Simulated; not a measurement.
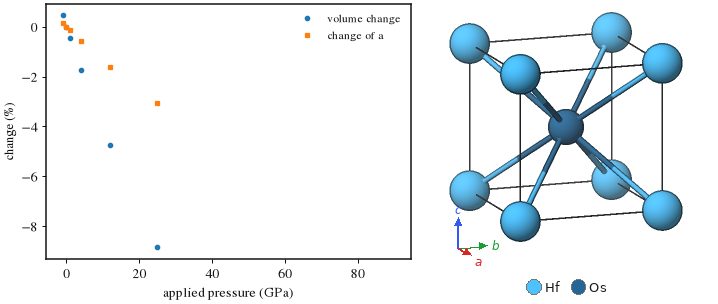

The figure shows the volume change and change of a against applied pressure for HfOs, space group Pm-3m (No. 221). The conventional cell is drawn beside the plot.

Cell as given: a = 3.261 Å, b = 3.261 Å, c = 3.261 Å, α = 90.00°, β = 90.00°, γ = 90.00°; 2 atoms.

Method: volume, enthalpy and cell of a crystal along a series of hydrostatic pressures at zero temperature, keeping its symmetry; changes are against the given cell; the k mesh follows the cell and the gap; plane waves with PAW datasets, Γ-centred k mesh. Level: PBE, no spin polarisation.

- wave cutoff: 420 eV
- occupations: Gaussian
- k mesh at zero pressure: 14×14×14
- smearing width at zero pressure: 0.1 eV

The change of b equals the change of a; the change of c equals the change of a.

The points at applied pressure 50 GPa and 90 GPa are left out of the plot. What values does the calculation give there?

```tsv
applied pressure (GPa)	volume change (%)	change of a (%)
50	-14.86	-5.22
90	-21.68	-7.82
```

Note: far from the equilibrium volume.

Timing: 8 timed runs behind this (inputs of 2 atoms) needed 11 to 91 s of wall time each (median 20 s), on one thread of Intel Xeon at 2.5 GHz (Skylake/Cascade Lake), where recorded. For example: PBE cell relaxation, 91 s. Some hosts were shared, so the times are rough. The program was a development build.
